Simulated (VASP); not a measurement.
```cif
data_structure
_symmetry_space_group_name_H-M 'P 1'
_symmetry_Int_Tables_number 1
_cell_length_a 2.4814
_cell_length_b 2.4814
_cell_length_c 2.4814
_cell_angle_alpha 90.000
_cell_angle_beta 90.000
_cell_angle_gamma 90.000
_cell_volume 15.28
loop_
_atom_site_label
_atom_site_type_symbol
_atom_site_fract_x
_atom_site_fract_y
_atom_site_fract_z
_atom_site_occupancy
Be1 Be 0.00000 0.00000 0.00000 1
Be2 Be 0.50000 0.50000 0.50000 1
```

Space group Im-3m; a structure from a database of computed crystals, not necessarily the ambient phase; changed on purpose from its base cell (strained, and its atoms moved where the space group lets them); computed pressure about 2 GPa in this cell.

These are results of Kohn-Sham DFT of a periodic cell, PBEsol, VASP PAW PBE potentials, recommended (VASP), not measurements.

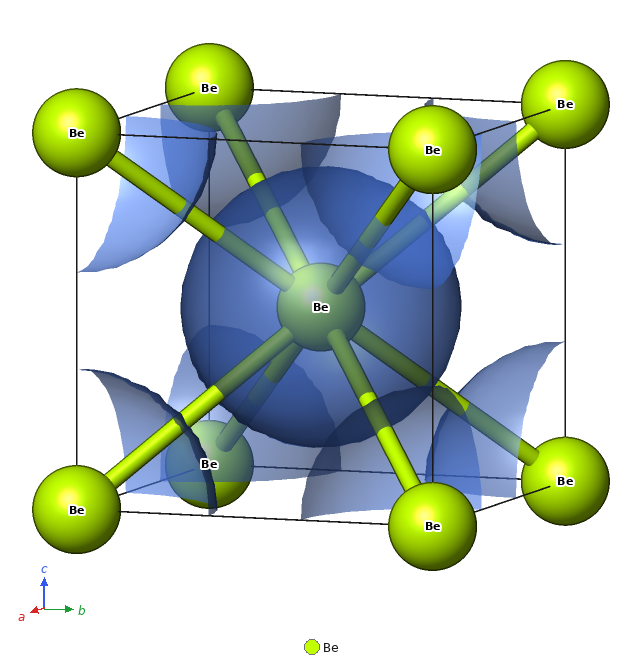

Be. Isosurface of the electron localisation function at 0.55 (blue), seen slightly off an axis. Core shells and regions of very low density are left out. Sticks mark near contacts.

**Identify the bonds, lone pairs and shells in this picture.**

The surface consists of one network that runs through the whole crystal, counted in one cell of 2 atoms. Any copies at cell faces, edges or corners count once. There are no localised bonds or lone pairs at this value. Profiles from the grid: Be–Be (2.15 Å): the ELF reaches about 0.60 near the midpoint.

Run time: the PBEsol single point behind this took 5.9 s (wall time) on one MPI rank of Intel Xeon Platinum 8375C (Ice Lake). The command was `mpirun -np 1 vasp_std > vasp.out`. The host was shared with other jobs, which can slow a run.
